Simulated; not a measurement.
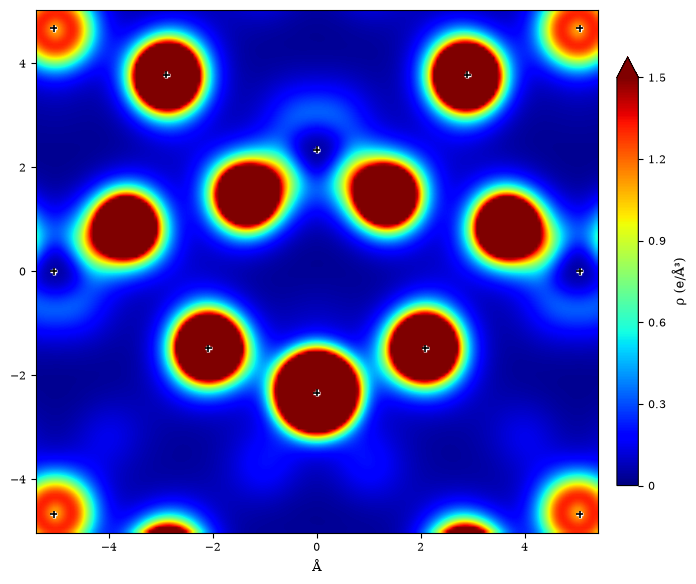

The valence charge density (pseudo) on a plane through atoms (crosses mark nuclei in the plane).

These are results of an electronic-structure code, DFT PBEsol, scalar-relativistic, plane waves, PAW, not measurements.

Candidates:
A. Zr5Si6CO24 (cell with a defect), a = 6.62 Å, b = 6.62 Å, c = 10.11 Å, α = 109.09°, β = 109.09°, γ = 90.00°. 
B. HfSiO4, a = 6.58 Å, b = 6.58 Å, c = 10.09 Å, α = 109.04°, β = 109.04°, γ = 90.00°. Space group I4₁/amd; a structure from a database of computed crystals, not necessarily the ambient phase.
C. Sr7Ti6SiO21 (cell with a defect), a = 6.74 Å, b = 8.70 Å, c = 8.70 Å, α = 113.58°, β = 104.96°, γ = 104.96°. Computed without spin polarisation.

### Which system is this?

Candidate A: Zr5Si6CO24 on the (110) plane of the calculation cell, which holds C, Zr, Si and O.

Wall-clock times: PBEsol single point (36 atoms), 4.2 s; PBEsol relaxation (2 runs, 35 to 36 atoms), 24 to 37 s each. They ran on 8 threads of Arm Neoverse V1 or Arm Neoverse V2. Each time covers all that its run computed. The hosts were shared, and the program was a development build.
